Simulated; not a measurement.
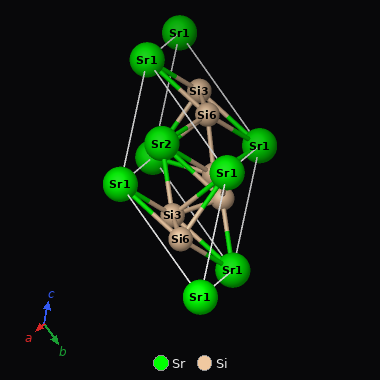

The system is SrSi2 (I4_1/amd, No. 141; 6 atoms in the cell); the picture shows the reference structure. 
- The energy is mapped over a free internal coordinate and the cell.
- The first coordinate is: shift of Si3 along [0 0 1] of the conventional cell, Cartesian (0 0 1), its symmetry partners moved as symmetry demands (measured in the relaxed cell); the second: c/a of the conventional cell at fixed volume.
- Nothing is relaxed (all other coordinates fixed).
- Grid: 7 × 7 points.
- Points are written as (first, second).
- Energies: meV/atom, counted from the lowest grid point.
- These are results of DFT PBE, scalar-relativistic, plane waves, PAW, not measurements. Settings: cutoff 420 eV, k-mesh 12×12×12, gaussian smearing 0.15 eV, no spin polarisation.

Its coordinates:

```xyz
6
Lattice="-2.2315 2.2315 6.9161 2.2315 -2.2315 6.9161 2.2315 2.2315 -6.9161" Properties=species:S:1:pos:R:3 pbc="T T T"
Sr    0.0000    0.0000    0.0000
Sr    0.0000    2.2315    3.4580
Si    0.0000    0.0000    5.7465
Si    2.2315    0.0000    2.2885
Si    2.2315    0.0000    4.6276
Si    0.0000    0.0000    8.0856
```

The input of one point:

```yaml
crystal:
  lattice:
    - [-2.2315083567, 2.2315083567, 6.9160640439]
    - [2.2315083567, -2.2315083567, 6.9160640439]
    - [2.2315083567, 2.2315083567, -6.9160640439]
  atoms:
    - { symbol: Sr, position: [0.0, 0.0, 0.0] }
    - { symbol: Sr, position: [0.75, 0.25, 0.5] }
    - { symbol: Si, position: [0.4154479658, 0.4154479658, 0.0] }
    - { symbol: Si, position: [0.1654479658, 0.6654479658, 0.5] }
    - { symbol: Si, position: [0.3345520342, 0.8345520342, 0.5] }
    - { symbol: Si, position: [0.5845520342, 0.5845520342, 0.0] }
basis:
  ecutwfc: 420
kpoints:
  mp_grid: { grid: [12, 12, 12] }
hamiltonian:
  xc: pbe
scf:
  occupations: { method: gaussian, width: 0.15 }
output:
  forces: true
  stress: true
  eigenvalues: true
```

Range: shift of Si3 along [0 0 1] of the conventional cell, Cartesian (0 0 1), its symmetry partners moved as symmetry demands (measured in the relaxed cell) from −0.15 to 0.15 Å; c/a of the conventional cell at fixed volume from 2.696 to 3.502.

> Predict the map.

The lowest grid point is at (0.00 Å, 3.099). It is the only kind of minimum in the scanned range. The highest grid point, (0.15 Å, 2.696), lies 650 meV/atom above the lowest. Round the minimum the valley is somewhat tilted: raising the first coordinate shifts the best value of the second coordinate upwards (coupling k₁₂/√(k₁₁k₂₂) about −0.5).

```tsv
second ↓, first →	−0.15	−0.10	−0.05	0.00	0.05	0.10	0.15
3.502	174	127	90	66	58	72	118
3.368	153	102	62	37	31	53	114
3.234	127	72	32	11	13	50	133
3.099	103	50	14	0	16	72	186
2.965	90	43	14	13	47	130	282
2.831	92	54	39	56	115	233	432
2.696	115	90	94	136	229	391	650
```

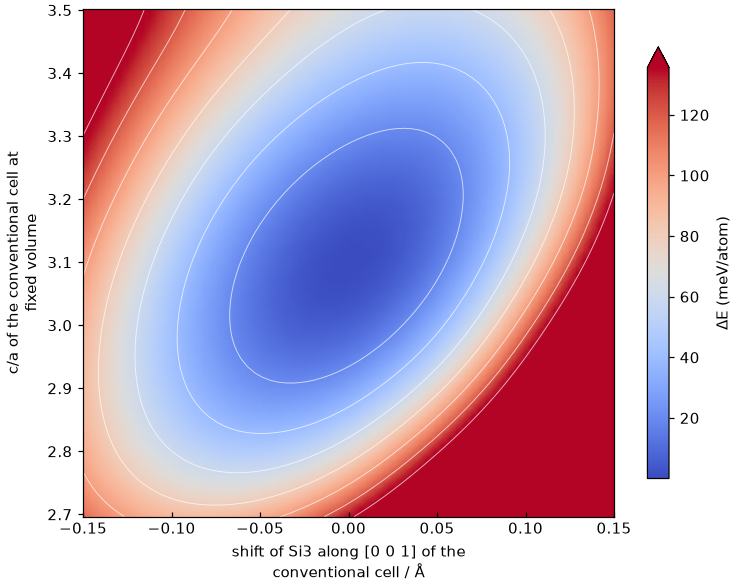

The picture shows a smooth colour map with a few white contour lines, one colour for all values above the top of the scale. Between grid points the surface is interpolated.

Each point was launched as `dft run input.yaml --threads 4 --pin off --max-ram 8192MiB --backend cpu --events-out ev --progress --plain --runs-dir out`. Time for the 49 points that were run: 14 min on 4 threads of Arm Neoverse N1 (shared host).
